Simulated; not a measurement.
**LaSiRu: densities and their changes**

Space group P4/nmm; not relaxed (largest force 0.4 eV/Å).

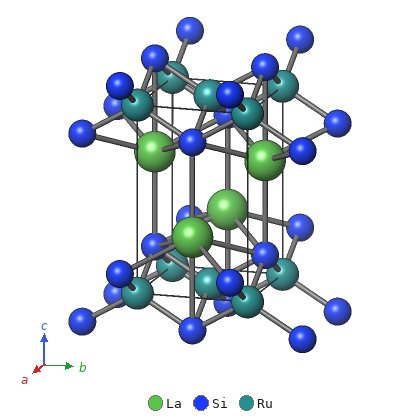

The conventional cell.

Input file:

```
crystal:
  lattice:
    - [4.211, 0.0, 0.0]
    - [0.0, 4.211, 0.0]
    - [0.0, 0.0, 7.078]
  atoms:
    - { symbol: La, position: [0.5, 0.0, 0.679] }
    - { symbol: La, position: [0.0, 0.5, 0.321] }
    - { symbol: Si, position: [0.5, 0.0, 0.175] }
    - { symbol: Si, position: [0.0, 0.5, 0.825] }
    - { symbol: Ru, position: [0.0, 0.0, 0.0] }
    - { symbol: Ru, position: [0.5, 0.5, 0.0] }
basis:
  ecutwfc: 420
  fft_grid_basis: typed
kpoints:
  mp_grid: { grid: [8, 8, 6] }
hamiltonian:
  xc: pbe
  pseudopotentials: { kind: paw }
scf:
  occupations: { method: gaussian, width: 0.05 }
output:
  forces: true
  stress: true
  eigenvalues: true
  bader: true
  write_density: true
  volumetric_format: npy
  elf: true
```

Launched as:

```sh
dft run input.yaml --threads 2 --pin off --max-ram 4096MiB --backend cpu --events-out ev --progress --plain --runs-dir out
```

The picture shows the conventional cell (a = 4.21 Å, b = 4.21 Å, c = 7.08 Å, α = 90.00°, β = 90.00°, γ = 90.00°).

The calculation used DFT PBE, scalar-relativistic, plane waves, PAW.

Core electrons are frozen (PAW), so the maps are meaningful between the atoms, not at the nuclei.

## 1. Bonding charge

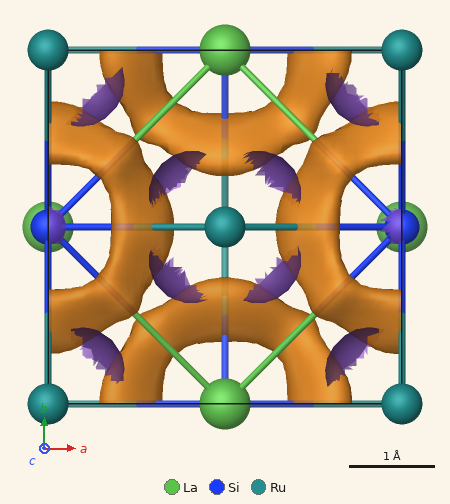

Deformation density (self-consistent density less superposed neutral spherical atoms): orange surfaces at +0.05 and purple ones at −0.05 e/Å³, in the conventional cell seen along the c axis (the regions close to the nuclei are left out). Cores are masked to 1.0 Å (La), 0.8 Å (Si) and 0.9 Å (Ru).

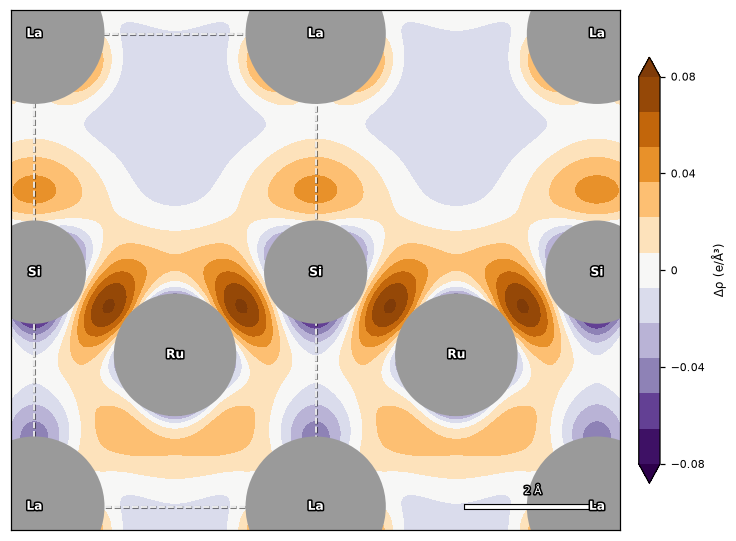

Second picture: a map on the (010) plane of the conventional cell, with grey discs over the atomic cores.

Q: What does the deformation density say about the bonding?

A: Ru–Si (2.44 Å): Δρ is +0.08 e/Å³ at the midpoint.
Ru–Ru (2.98 Å): Δρ is +0.04 e/Å³ at the midpoint (this contact isn't in the plane drawn).
La–Ru (3.10 Å): Δρ is +0.03 e/Å³ at the midpoint.
La–Si (3.15 Å): Δρ is about zero at the midpoint, so little or no bond charge builds up halfway (this contact isn't in the plane drawn).
Over the whole cell, outside the masked cores, the largest gain, 0.08 e/Å³, lies 1.2 Å from a silicon nucleus and 1.3 Å from a ruthenium one, and the largest loss lies at the edge of the masked core of Ru.
The rearranged charge, half the integral of |Δρ|, is about 0.24 e an atom.
Bader charges: La +1.15, Si −0.29 and Ru −0.86 e. Among metals such charges hang on how the charge between the atoms is shared out.

## 2. One group of states

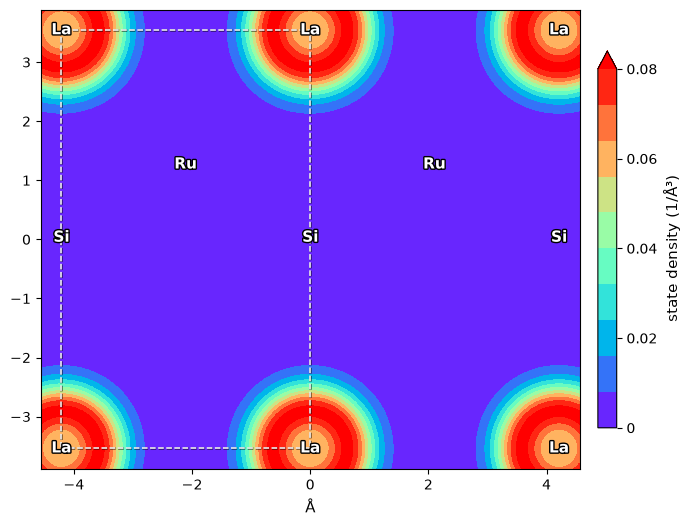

*Density of the Kohn–Sham states from −16.5 to −15.8 eV about the Fermi level (a separate group of bands (semicore or deep states)), scaled to one electron a cell: a map on the (010) plane of the conventional cell.*

Q: Which atoms and orbitals make up these states?

A: Projected on a minimal set of atomic orbitals (Löwdin), they are La 5p (95 %).
In space (atomic cells sized by Bader volumes) the density divides as La over 95 %, Si little and Ru little.
It nearly vanishes midway along the shortest Ru–Si contact.
It nearly vanishes midway along the shortest Ru–Ru contact.
The group holds 12 electrons when full, in the cell of the calculation (6 atoms).

## 3. Another level of theory

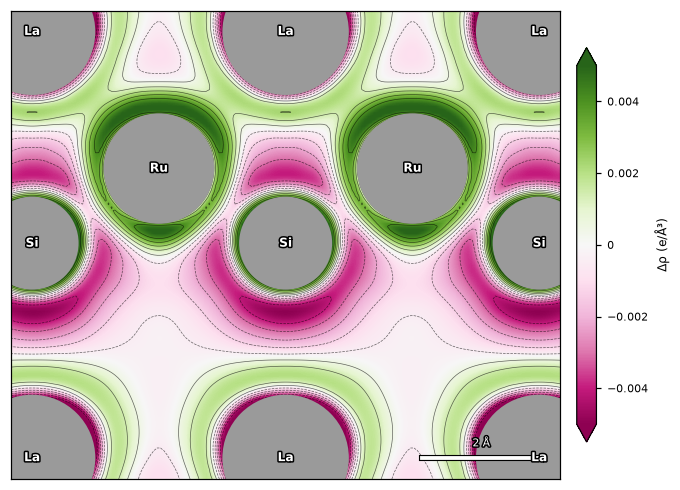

LaSiRu: difference of two self-consistent densities at the same geometry, ρ(LDA) − ρ(PBE), on the (100) plane of the conventional cell. Grey discs cover the cores, where the PAW densities can't be compared. Cores are masked to 1.0 Å (La), 0.8 Å (Si) and 0.9 Å (Ru).

Both runs: unnamed code, scalar-relativistic, plane waves and PAW, same cutoff, k-points and PAW files (made with PBE).

Q: How does the change of level move the electrons?

A: Against PBE, and outside the masked cores, the largest gain lies at the edge of the masked core of Ru, and the largest loss lies at the edge of the masked core of La. Bader charges are La +1.15, Si −0.29 and Ru −0.86 e with PBE and La +1.10, Si −0.22 and Ru −0.89 e with LDA. Among metals such charges hang on how the charge between the atoms is shared out. At this volume the pressure is 2 GPa with PBE and −5 GPa with LDA.

## 4. Taking out a sublattice

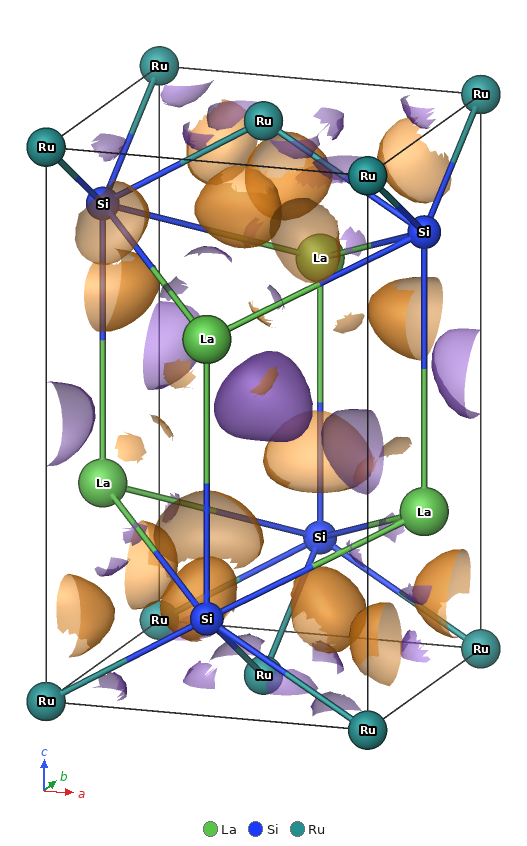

Density of the crystal less the densities of its La sublattice and of the rest (Si and Ru), each computed alone with the atoms in place (the rest with spin, the La sublattice without): orange surfaces at +0.04 and purple ones at −0.04 e/Å³, in the conventional cell seen slightly off an axis (the regions close to the nuclei are left out). Cores are masked to 1.0 Å (La), 0.8 Å (Si) and 0.9 Å (Ru).

Q: What does the difference density show?

A: Over the whole cell, outside the masked cores, the largest gain, 0.08 e/Å³, lies 1.0 Å from a ruthenium nucleus, and the largest loss lies at the edge of the masked core of Ru.
About 0.6 e is rearranged for each La atom.
By Bader's partition La carries +1.15 e, so it gives electrons to the rest. Among metals such charges hang on how the charge between the atoms is shared out.

Q: How much energy binds the La sublattice to the rest, with both frozen?

A: E(crystal) − E(La sublattice) − E(rest) is −4.0 eV for each La atom (negative: bound). The references are the frozen sublattices, not the elements, so this isn't a formation energy. A moment in a sublattice run without spin would make it less negative.

## 5. Putting it together

LDA binds more tightly than PBE and wants a smaller cell, which shows in its lower pressure at this volume.

Time and hardware: 5 timed runs behind this (inputs of 2 to 6 atoms) took 20 to 63 s of wall time each (median 46 s), on 2 threads of Arm Neoverse N1. The hosts were shared, so the times are rough. The program was a development build.
